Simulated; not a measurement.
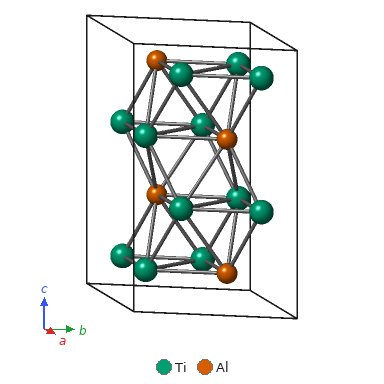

System: Ti₃Al, space group P6_3/mmc (No. 194). The picture shows the cell.

Structure:
```xyz
16
Lattice="-2.8439 -4.9258 0.0000 2.8439 -4.9258 0.0000 0.0000 0.0000 9.2154" Properties=species:S:1:pos:R:3 pbc="T T T"
Ti    1.3962   -4.0899    5.7597
Ti    1.3962   -4.0899    1.1519
Ti    1.3962   -5.7616    8.0635
Ti    1.3962   -5.7616    3.4558
Ti    0.0000   -1.6717    5.7597
Ti    0.0000   -1.6717    1.1519
Ti   -1.3962   -5.7616    8.0635
Ti   -1.3962   -5.7616    3.4558
Ti   -1.3962   -4.0899    5.7597
Ti   -1.3962   -4.0899    1.1519
Ti    0.0000   -8.1799    8.0635
Ti    0.0000   -8.1799    3.4558
Al    0.0000   -6.5677    5.7597
Al    0.0000   -6.5677    1.1519
Al    0.0000   -3.2839    8.0635
Al    0.0000   -3.2839    3.4558
```

How it was computed, with an electronic-structure code: rigid slide of a crystal across a plane by tilting cell vector c, one fault a cell, unrelaxed, by plane-wave density functional theory with PAW datasets, free energies less that of the undisturbed cell; scalar-relativistic. Level: PBEsol, no spin polarisation.

wave cutoff 420 eV; k mesh 8×8×5; occupations Gaussian; smearing width 0.15 eV; k shift (0, 0, 0) (mesh steps); start relaxed; height of the cut 0 (fraction of cell vector c); slip vector (1, 0) (multiples of cell vectors a and b).

The points at slip 0.6, 0.7, 0.8 and 0.9 follow from computed ones by symmetry.

Predict the fault energy against slip. The slip takes the values 0.0, 0.1, 0.2, 0.3, 0.4, 0.5, 0.6, 0.7, 0.8, 0.9.

The highest fault energy among the points, a lower bound to the barrier to rigid slip along this vector, is 986 mJ/m² at slip 0.3; a local minimum of 286 mJ/m² at slip 0.5 lies on this line, which needn't make it a metastable fault. The spacing at cut is 2.3 Å.

```tsv
slip (fraction of the slip vector)	fault energy (mJ/m²)
0.0	0.0
0.1	417.7
0.2	978.3
0.3	985.6
0.4	591.5
0.5	286.5
0.6	591.5
0.7	985.6
0.8	978.3
0.9	417.7
```

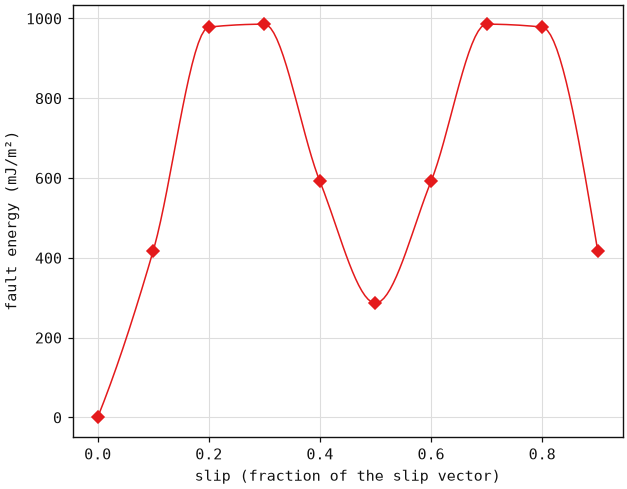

Cost: 6 of the runs behind this (PBEsol single point; inputs of 16 atoms) took 8.8 to 35 s of wall time each (median 33 s), on 2 threads of AMD EPYC 9R45 (Zen 5). Launch command: `dft run input.yaml --threads 2 --pin off --max-ram 5120MiB --backend cpu --events-out ev --progress --plain --runs-dir out`. The hosts were shared, so the times are rough. The program was a development build.
